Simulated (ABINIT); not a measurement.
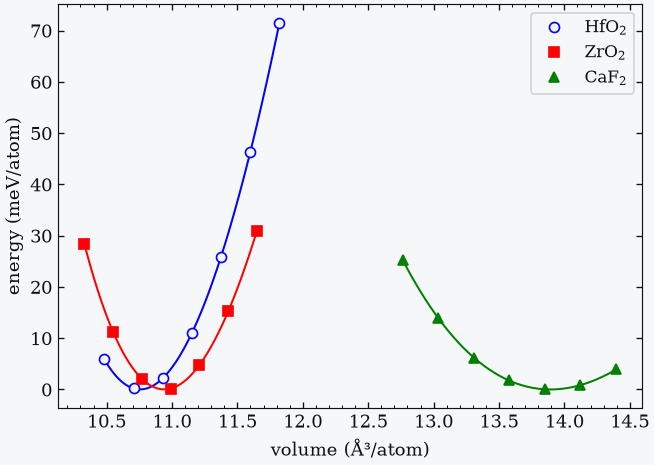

Energy against volume, with one curve for each compound, for CaF₂, HfO₂ and ZrO₂ (all in space group Fm-3m (No. 225)).

Settings that differ: HfO2: k mesh 9×9×9; ZrO2: k mesh 9×9×9; CaF2: k mesh 8×8×8.

The fitted equilibrium volumes, smallest first, are HfO₂ 10.756, ZrO₂ 10.941, CaF₂ 13.893 Å³/atom. The fitted bulk moduli, smallest first, are CaF₂ 73.9, ZrO₂ 241.1, HfO₂ 258.0 GPa.

Method: plane-wave DFT, no spin polarisation; energies at scaled volumes of the given cell, shape and fractions fixed, counted from the fit's minimum, third-order Birch-Murnaghan fit (ABINIT 10.8.3). Level: revPBE with D3(BJ).

- occupations: Fermi–Dirac
- smearing width: 0.05 eV
- potentials: JTH PAW PBE v2.0
- wave cutoff: 625.9 eV

Caveats: pressures at fixed basis lie under the slope of the energies.

Input of one of the runs behind the figure:
```
# Datasets: one volume each
ndtset 7
getwfk -1
scalecart1 3*0.9795861087
scalecart2 3*0.9864848297
scalecart3 3*0.9932883884
scalecart4 3*1.0000000000
scalecart5 3*1.0066227096
scalecart6 3*1.0131594038
scalecart7 3*1.0196128224

# Pseudopotentials
pp_dirpath "./"
pseudos "Zr.GGA_PBE-JTH.xml, O.GGA_PBE-JTH.xml"

# Structure
acell 3*1.0 Angstrom
rprim
     0.0000000000     2.5450727058     2.5450727058
     2.5450727058     0.0000000000     2.5450727058
     2.5450727058     2.5450727058     0.0000000000
ntypat 2
znucl 40 8
natom 3
typat 1 2 2
xred
     0.0000000000     0.0000000000     0.0000000000
     0.7500000000     0.7500000000     0.7500000000
     0.2500000000     0.2500000000     0.2500000000

# Plane-wave basis
ecut 625.861884 eV
pawecutdg 45.0

# k points
kptopt 1
ngkpt 9 9 9
nshiftk 1
shiftk 0.0 0.0 0.0

# Exchange and correlation
ixc 14
vdw_xc 7

# Bands and occupations
nband 16
occopt 3
tsmear 0.05 eV

# SCF cycle
nstep 100
tolvrs 1.0e-9

# Output
iomode 3
prtwf 1
prtden 0
prteig 0
prtebands 0
enunit 1
```

Launched with:
```bash
abinit run.abi > log 2>&1
```

Timing: 3 timed runs behind this (revPBE+D3(BJ) equation of state; inputs of 3 atoms) took 2.1 to 2.6 min of wall time each, on one thread of Arm Neoverse V1 or Arm Neoverse V2. The hosts were shared with other jobs.
